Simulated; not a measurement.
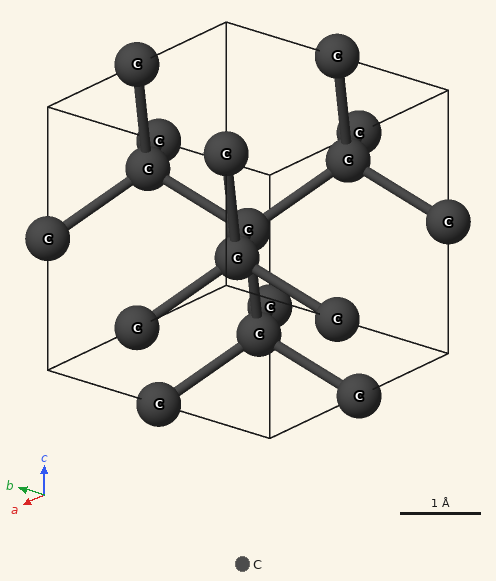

Phonons of crystalline C, space group Fd-3m (No. 227), at the zone centre of a doubled cell. A ball-and-stick model of the conventional cell (2 times the calculation's cell), seen from a free direction. Lengths and directions refer to the drawn axes.

The calculation used DFT PBE, scalar-relativistic, plane waves, PAW. (plane-wave cutoff 420 eV; k-point mesh 10 × 10 × 6; occupations gaussian; smearing width 0.05 eV; no spin polarisation)

Frequencies are those without the non-analytic (LO–TO) term.

### List the modes.

The calculation's cell holds 4 atoms, so there are 9 modes besides the translations, in 4 levels. No level is unstable.

```tsv
level	degeneracy	frequency (cm⁻¹)	origin
1	2	780	zone boundary
2	2	1057	zone boundary
3	2	1192	zone boundary
4	3	1290	zone centre
```

The displacement patterns (one member of each degenerate set):

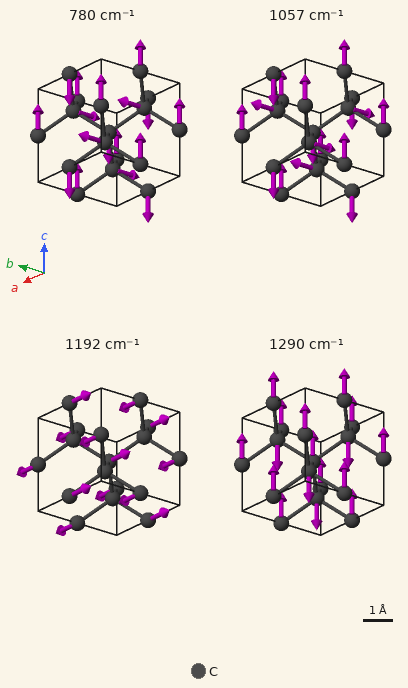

Timing: the PBE phonon run behind this took 2.8 s of wall time on 2 threads of Intel Xeon 6975P-C (Granite Rapids), with a peak memory of 0.46 GiB. The host was shared, so the time is rough. The program was a development build.
